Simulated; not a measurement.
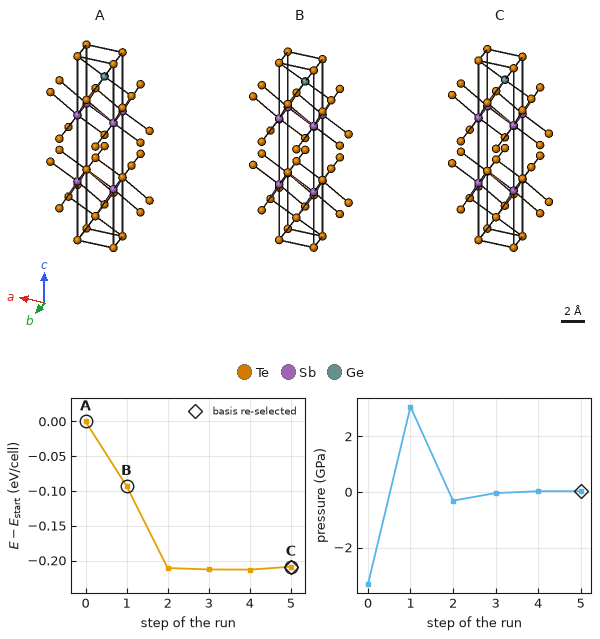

Frames of a relaxation of solid Ge₂Sb₂Te₅ (set up in P-3m1), marked on the history of the run. Style: ball-and-stick. Shown: the cell of the calculation, from a free direction.

The run lets cell and atoms move.

Theory: Kohn-Sham DFT of a periodic cell, LDA, built-in PAW.

The input:
```yaml
crystal:
  lattice:
    - [4.2940644248, 0.0, 0.0]
    - [-2.1470322124, 3.7187688774, 0.0]
    - [0.0, 0.0, 17.101346]
  atoms:
    - { symbol: Te, position: [0.6666666667, 0.3333333333, 0.419892] }
    - { symbol: Te, position: [0.3333333333, 0.6666666667, 0.580108] }
    - { symbol: Te, position: [0.3333333333, 0.6666666667, 0.201542] }
    - { symbol: Te, position: [0.6666666667, 0.3333333333, 0.798458] }
    - { symbol: Te, position: [0.0, 0.0, 0.0] }
    - { symbol: Sb, position: [0.0, 0.0, 0.320068] }
    - { symbol: Sb, position: [0.0, 0.0, 0.679932] }
    - { symbol: Ge, position: [0.6666666667, 0.3333333333, 0.102895] }
    - { symbol: Ge, position: [0.3333333333, 0.6666666667, 0.897105] }
hamiltonian:
  xc: lda
  pseudopotentials: { kind: paw }
kpoints:
  mp_grid: { grid: [7, 7, 2] }
scf:
  occupations: { method: fermi_dirac, width: 0.05 }
output:
  forces: true
  stress: true
  eigenvalues: true
relax:
  f_tol: 0.01
  max_steps: 40
  cell: { stress_tol: 0.05 }
```

Run as
```bash
dft run input.yaml --threads 4 --pin off --max-ram 11264MiB --backend cpu --events-out ev --progress --plain --runs-dir out
```

What happens along the run?

The energy falls by 0.209 eV per cell of the calculation in 4 accepted moves (5 points after the start). Largest force component: 0.2 eV/Å at the start, 0.0014 eV/Å at the end. The pressure goes from −3.33 to 0.03 GPa. The SCF was repeated once at an unchanged geometry on a basis and grid sized afresh for the cell, which shifted the energy by 4.1 meV per cell of the calculation at most. The largest moves relative to the cell, 0.046 Å, are those of Te atoms. Largest moves by element: Te 0.046 Å, Ge 0.039 Å, Sb 0.034 Å. The drawn cell changes as follows: a = b 4.294 → 4.195 Å (−2.3 %), c 17.101 → 16.694 Å (−2.4 %); the volume changes by −6.9 %. Some distances before and after: Ge–Te 3.040 → 2.947 Å, Ge–Te 2.999 → 2.925 Å, Sb–Te 3.202 → 3.135 Å, Sb–Te 3.010 → 2.967 Å. The space group stays P-3m1 (No. 164). The run took 36 s on 4 threads of Arm Neoverse V1, with other jobs on the host, peak memory 0.98 GiB. Energy changes below include the shifts from bases selected anew. From step 0 to 1: Sb atoms move most (0.10 Å), volume −10.7 %, energy −92.9 meV per cell of the calculation. From step 1 to 5: Sb atoms move most (0.07 Å), volume +4.3 %, energy −0.116 eV per cell of the calculation.

```
step  E − E(0), meV/atom  largest force component, eV/Å  pressure, GPa  volume, Å³/atom                      note
   0                0.00                         0.2012          -3.33           30.343                          
   1              -10.32                         0.3186           3.07           27.088                          
   2              -23.41                         0.0165          -0.31           28.452                          
   3              -23.65                         0.0141          -0.04           28.321                          
   4              -23.67                         0.0013           0.03           28.264                          
   5              -23.22                         0.0014           0.03           28.264  same geometry, new basis
```

Limits of the set-up: without a dispersion correction the spacing of layers or molecules that only dispersion holds together is unreliable.
